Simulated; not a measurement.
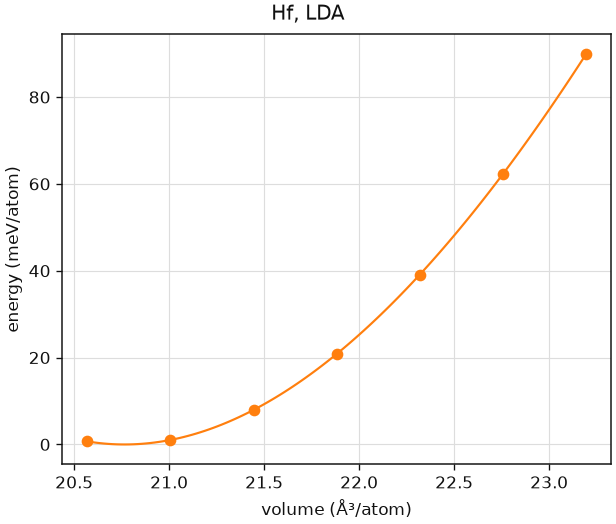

The figure shows the energy against volume for Hf, space group Fm-3m (No. 225).

Cell as given: a = 3.140 Å, b = 3.140 Å, c = 3.140 Å, α = 60.00°, β = 60.00°, γ = 60.00°; 1 atom.

Computed with an electronic-structure code: plane-wave DFT, no spin polarisation; energies at scaled volumes of the given cell, shape and fractions fixed, counted from the fit's minimum, third-order Birch-Murnaghan fit. Level: LDA.

```tsv
setting	value
k mesh	10×10×10
occupations	Fermi–Dirac
smearing width	0.05 eV
potentials	built-in PAW
wave cutoff	420 eV
density cutoff	1680 eV
```

This calculation gives: equilibrium volume 20.77 Å³/atom and bulk modulus 121 GPa.

Now the level changes from LDA to r2SCAN. The second calculation uses wave cutoff 500.0 eV. How do these quantities change?

The equilibrium volume rises from 20.77 to 22.43 Å³/atom (+8.0 %) and the bulk modulus falls from 121 to 98 GPa (−19 %).

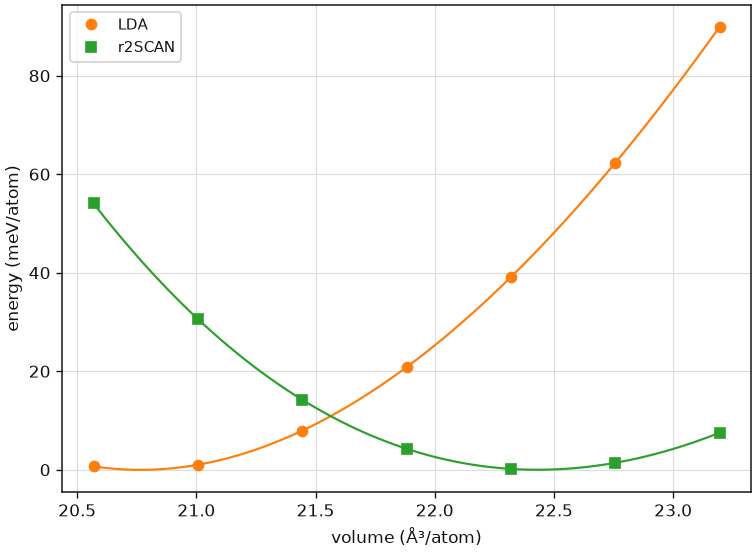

The two results together.

V0 and the bulk modulus come from third-order Birch–Murnaghan fits.

Wall times: LDA single point (7 runs), 1.1 to 1.5 s each; r2SCAN single point (7 runs), 2.2 to 2.7 s each; LDA equation of state, 9.1 s; r2SCAN equation of state, 17 s. They ran on 2 threads of Arm Neoverse N1. The times give a sense of scale, and aren't a controlled comparison. The hosts were shared with other jobs. The program was a development build.
